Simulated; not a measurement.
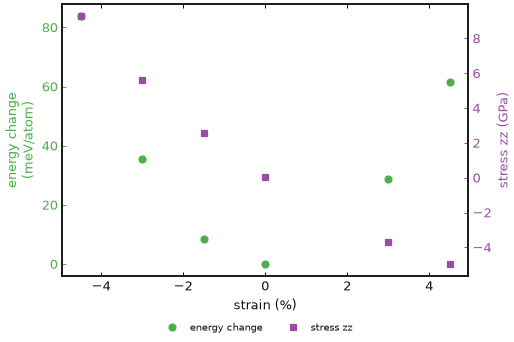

Plotted: energy change and stress zz against strain for SrSi, space group Cmcm (No. 63).

Cell as given: a = 4.747 Å, b = 11.253 Å, c = 4.002 Å, α = 90.00°, β = 90.00°, γ = 90.00°; 8 atoms.

Calculation: energy, stress and cell of a relaxed crystal along a series of strains, atoms and what the cell freedom names relaxed within the symmetry; stress is positive in compression; plane waves with PAW datasets, Γ-centred k mesh; energies extrapolated to zero smearing. Level: PBEsol, no spin polarisation.

wave cutoff 420 eV; k mesh 8×4×10; occupations Gaussian; smearing width 0.1 eV; strain kind isotropic; cell freedom cell held, all vectors scaled.

The point at strain 1.5 % is left out of the plot. What does the calculation give there?

```json
{"strain (%)": "1.5", "energy change (meV/atom)": "7.50", "stress zz (GPa)": "-2.05"}
```

Wall-clock times with 8 atoms in the input: PBEsol single point, 42 s; PBEsol relaxation (6 runs), 2.3 to 2.7 min each. They ran on one thread of Arm Neoverse V1. The times give a sense of scale, and aren't a controlled comparison. The hosts were shared, and the program was a development build.
